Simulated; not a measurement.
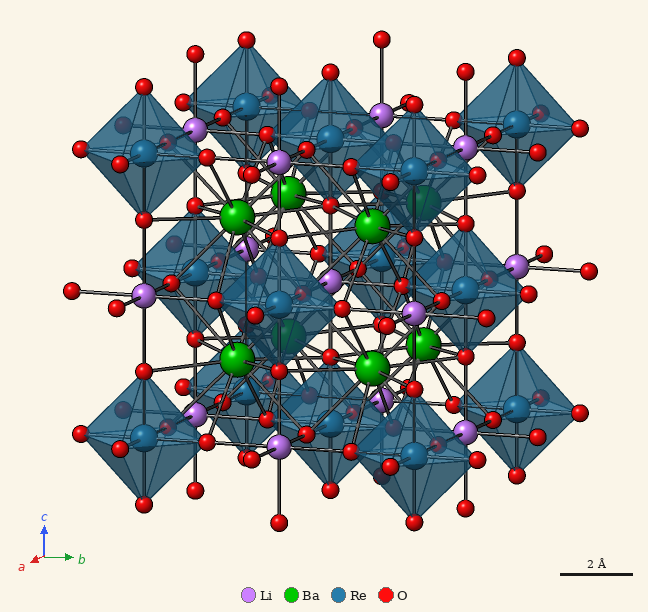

The image is a polyhedral drawing of a crystal, viewed slightly off an axis. The lines enclose the conventional unit cell; boundary atoms appear with their images. Some atoms of the next cells are drawn as well.

The box has a = 8.11 Å, b = 8.11 Å, c = 8.11 Å, α = 90.00°, β = 90.00°, γ = 90.00°.

The composition is Ba$_{2}$LiReO$_{6}$.

**Which of the Bravais lattices applies?**

Face-centred cubic.

**What is the Hermann-Mauguin symbol of the space group?**

Fm-3m (No. 225), with Li on 4b, Ba on 8c, Re on 4a and O on 24e.

**To which structure type does it belong?**

Double perovskite (elpasolite, K₂NaAlF₆ type).

**What is the coordination of O?**

Four Ba, one Li and one Re in a distorted octahedral arrangement (about 2.9 Å to Ba, 2.2 Å to Li, 1.9 Å to Re).

**Describe the coordination of Re.**

Six O in an octahedral arrangement at about 1.9 Å.

**Which coordination polyhedra are shown, and how do they join?**

The polyhedra are ReO6 octahedra; they share no atoms with one another.

The structure was taken from a structure based on an entry of the Crystallography Open Database. The geometry comes from a coarse first relaxation with DFT PBE+D3(BJ), scalar-relativistic, plane waves, PAW.

Timing: the PBE+D3(BJ) cell relaxation behind this (10 atoms in its input) took 12 s (wall time) on 2 threads of Arm Neoverse V1, with a peak memory of 0.47 GiB. Command: `dft run input.yaml --threads 2 --pin off --max-ram 5120MiB --backend cpu --events-out ev --progress --plain --runs-dir out`. The host was shared, and the program was a development build.
